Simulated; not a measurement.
Input file:

```
crystal:
  lattice:
    - [3.89, 0.0, 0.0]
    - [0.0, 3.89, 0.0]
    - [0.0, 0.0, 3.89]
  atoms:
    - { symbol: Nb, position: [0.0, 0.0, 0.0] }
    - { symbol: Ir, position: [0.0, 0.5, 0.5] }
    - { symbol: Ir, position: [0.5, 0.0, 0.5] }
    - { symbol: Ir, position: [0.5, 0.5, 0.0] }
kpoints:
  mp_grid: { grid: [9, 9, 9] }
  band_path:
    path:
      - [0.0, 0.0, 0.0]
      - [0.0, 0.5, 0.0]
      - [0.5, 0.5, 0.0]
      - [0.0, 0.0, 0.0]
      - [0.5, 0.5, 0.5]
      - [0.0, 0.5, 0.0]
      - [0.5, 0.5, 0.5]
      - [0.5, 0.5, 0.0]
    npoints: 14
scf:
  occupations: { method: fermi_dirac, width: 0.03 }
hamiltonian:
  xc: pbe
  pseudopotentials: { kind: paw }
output:
  forces: true
  stress: true
  eigenvalues: true
  efg: { contact_densities: true }
  populations: true
  bader: true
  dos: { projected: true, de: 0.2, e_range: [-14, 8] }
  write_density: true
  write_potential: true
  elf: true
  volumetric_format: npy
```

Run with:

```sh
dft run input.yaml --threads 1 --pin off --max-ram 3072MiB --backend cpu --events-out ev --progress --plain --runs-dir out
```

Below, planes, directions and counts refer to the conventional cell (a = 3.89 Å, b = 3.89 Å, c = 3.89 Å, α = 90.00°, β = 90.00°, γ = 90.00°).

Space group Pm-3m; computed pressure about 8 GPa in this cell; computed without spin polarisation.

Method: DFT, PBE, PAW with the program's default frozen-core files, scalar-relativistic.

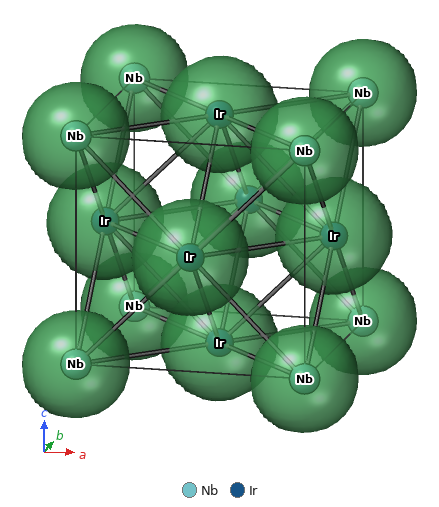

NbIr3. Isosurface of the valence electron density at 1 e/Å³ (green), seen at an oblique angle. Sticks mark near contacts.

How is the density connected at this value?

Answer. At this value the density breaks into separate islands; it holds about 70 % of the electrons treated as valence (semicore included). It bridges none of the near contacts. It is pinched off along the shortest Nb–Ir (2.75 Å) and Ir–Ir (2.75 Å) contacts. On the grid the lowest density along these lines, outside the cores, is 0.37 e/Å³ (Nb–Ir, 2.75 Å) and 0.43 e/Å³ (Ir–Ir, 2.75 Å).

Timing: the run behind this (4 atoms in its input) took 33 s of wall time on one thread of Arm Neoverse V1. The host was shared, so the time is rough. The program was a development build.
